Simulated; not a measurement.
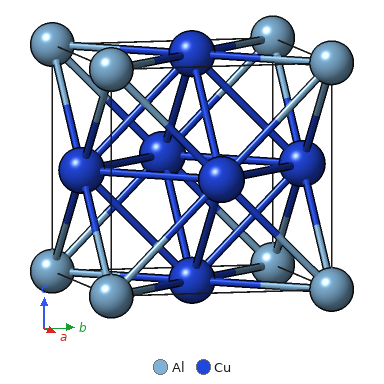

System: AlCu₃, space group Pm-3m (No. 221). The picture shows the cell.

Starting cell:
```
CELL_PARAMETERS angstrom
3.58958 0.00000 0.00000
0.00000 3.58958 0.00000
0.00000 0.00000 3.58958
ATOMIC_POSITIONS crystal
Al 0.00000 0.00000 0.00000
Cu 0.50000 0.50000 0.00000
Cu 0.50000 0.00000 0.50000
Cu 0.00000 0.50000 0.50000
```

Calculation: mode Grüneisen parameters, minus d ln(frequency) over d ln(volume), from cells at 0.98 and 1.02 times the rest volume with shape and atoms relaxed, modes matched by rank; plane waves with PAW datasets, Γ-centred k mesh. Level: LDA, no spin polarisation.

wave cutoff 420 eV; k mesh 12×12×12; occupations Fermi–Dirac; smearing width 0.15 eV; phonon method linear response; q mesh 2×2×2.

What does the calculation give for the mode Grüneisen parameters against frequency?

They run from 1.44 to 2.56; none is negative, so every mode shown stiffens under compression.

```
              at  frequency (cm⁻¹)     γ
         (0 0 0)             168.4  2.23
         (0 0 0)             168.4  2.23
         (0 0 0)             168.4  2.23
         (0 0 0)             203.5  2.20
         (0 0 0)             203.5  2.20
         (0 0 0)             203.5  2.20
         (0 0 0)             311.4  2.01
         (0 0 0)             311.4  2.01
         (0 0 0)             311.4  2.01
      (0 0 -0.5)             129.3  2.00
      (0 0 -0.5)             129.3  2.00
      (0 0 -0.5)             143.2  2.16
      (0 0 -0.5)             143.2  2.16
      (0 0 -0.5)             158.9  2.18
      (0 0 -0.5)             167.4  2.36
      (0 0 -0.5)             188.7  2.09
      (0 0 -0.5)             204.5  2.45
      (0 0 -0.5)             204.5  2.45
      (0 0 -0.5)             293.3  1.98
      (0 0 -0.5)             293.3  1.98
      (0 0 -0.5)             303.1  1.80
   (0 -0.5 -0.5)             118.8  1.92
   (0 -0.5 -0.5)             130.3  1.51
   (0 -0.5 -0.5)             137.7  1.81
   (0 -0.5 -0.5)             137.7  1.81
   (0 -0.5 -0.5)             163.2  2.43
   (0 -0.5 -0.5)             163.2  2.43
   (0 -0.5 -0.5)             164.3  2.56
   (0 -0.5 -0.5)             215.7  2.42
   (0 -0.5 -0.5)             216.8  2.29
   (0 -0.5 -0.5)             284.4  1.92
   (0 -0.5 -0.5)             310.6  1.92
   (0 -0.5 -0.5)             310.6  1.92
(-0.5 -0.5 -0.5)             116.9  1.81
(-0.5 -0.5 -0.5)             116.9  1.81
(-0.5 -0.5 -0.5)             131.6  1.44
(-0.5 -0.5 -0.5)             131.6  1.44
(-0.5 -0.5 -0.5)             131.6  1.44
(-0.5 -0.5 -0.5)             141.1  1.81
(-0.5 -0.5 -0.5)             141.1  1.81
(-0.5 -0.5 -0.5)             141.1  1.81
(-0.5 -0.5 -0.5)             251.0  2.46
(-0.5 -0.5 -0.5)             323.9  2.04
(-0.5 -0.5 -0.5)             323.9  2.04
(-0.5 -0.5 -0.5)             323.9  2.04
```

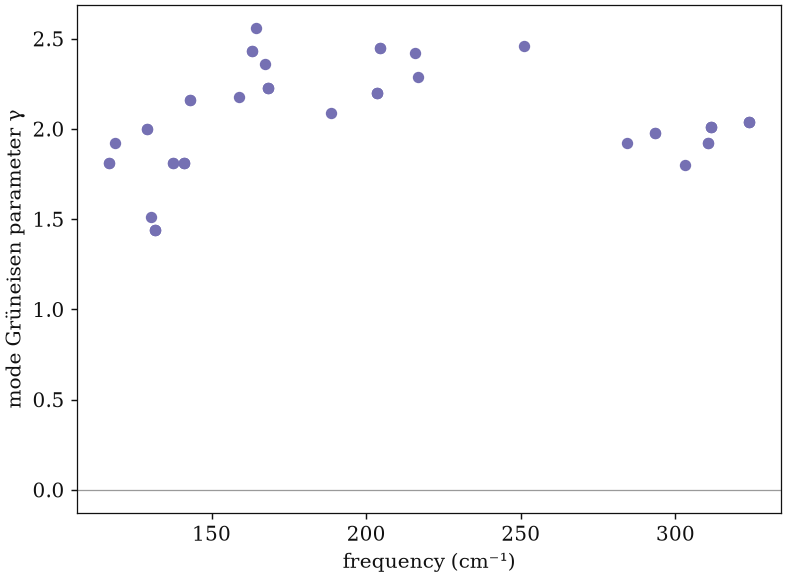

Caveats: levels loosely converged; metal sensitive to the k mesh.

Wall times: LDA single point (2 runs, 4 atoms), 1.8 to 1.9 s each on 2 threads of Intel Xeon 6975P-C (Granite Rapids); LDA cell relaxation (4 atoms), 29 s on one thread of Intel Xeon Platinum 8488C (Sapphire Rapids); LDA phonon run (3 runs), 4.3 to 4.9 min each on 2 threads of Intel Xeon 6975P-C (Granite Rapids). Launch command of the longest: `dft run input.yaml --threads 2 --pin off --max-ram 6144MiB --backend cpu --events-out ev --progress --plain --runs-dir out`. This isn't a like-for-like benchmark. The hosts were shared, so the times are rough. The program was a development build.
